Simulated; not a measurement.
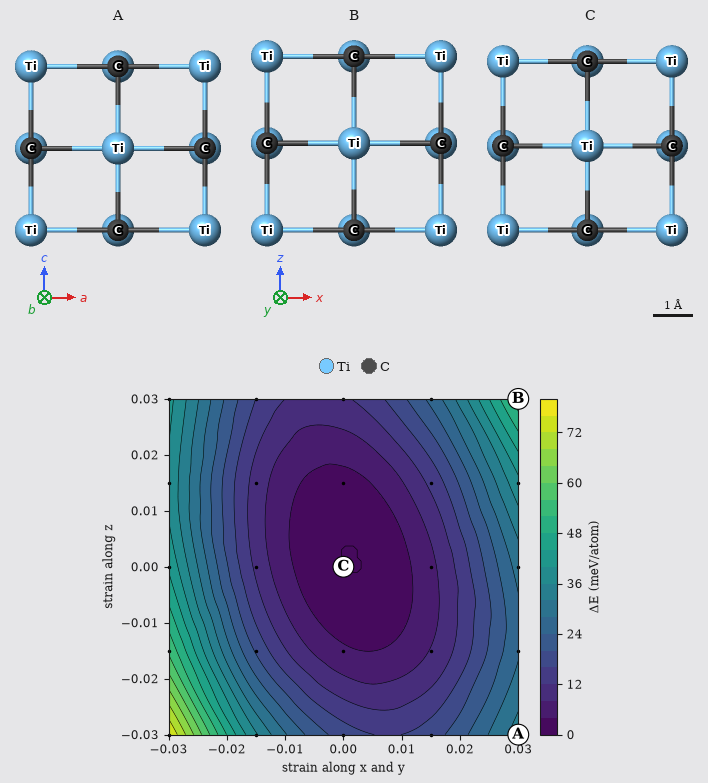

Energy scan for crystalline TiC (Fm-3m), in which the cell is strained equally along x and y and separately along z, with the atoms kept at their fractional coordinates. x, y and z are the Cartesian axes of the input. The map is interpolated between the computed points (dots). The lettered frames are marked on it. A ball-and-stick model of the conventional cell (4 times the calculation's cell), seen along the b axis. Lengths and directions refer to the drawn axes.

These are results of DFT PBE, scalar-relativistic, plane waves, PAW, not measurements. Set-up: plane-wave cutoff 420 eV; k-point mesh 18 × 18 × 18; occupations gaussian; smearing width 0.15 eV; no spin polarisation. Energies (free energies at the smearing named) are counted from the cell as listed in its source, which wasn't relaxed.

What does the map show?

In pairs of (strain along x and y; strain along z): the lowest computed point lies at (0.000, 0.000) (0.0 meV/atom), the highest at (−0.030, −0.030) (76.1 meV/atom). The valley is tilted: raising the in-plane strain is made harder by raising the strain along z. Over the ranges scanned the energy rises more along the first axis, the in-plane strain. The pressure runs from −18.0 GPa at (0.030, 0.030) to 28.7 GPa at (−0.030, −0.030). The frames lie at A (0.030, −0.030): 33.9 meV/atom, B (0.030, 0.030): 54.4 meV/atom, C (0.000, 0.000): 0.0 meV/atom.

Timing: 25 of the runs behind this (PBE single point; inputs of 2 atoms) took 2.4 to 7.8 s of wall time each (median 5.5 s), on one thread of Arm Neoverse V2. Launch command: `dft run input.yaml --threads 1 --pin off --max-ram 2560MiB --backend cpu --events-out ev --progress --plain --runs-dir out`. The hosts were shared, and the program was a development build.
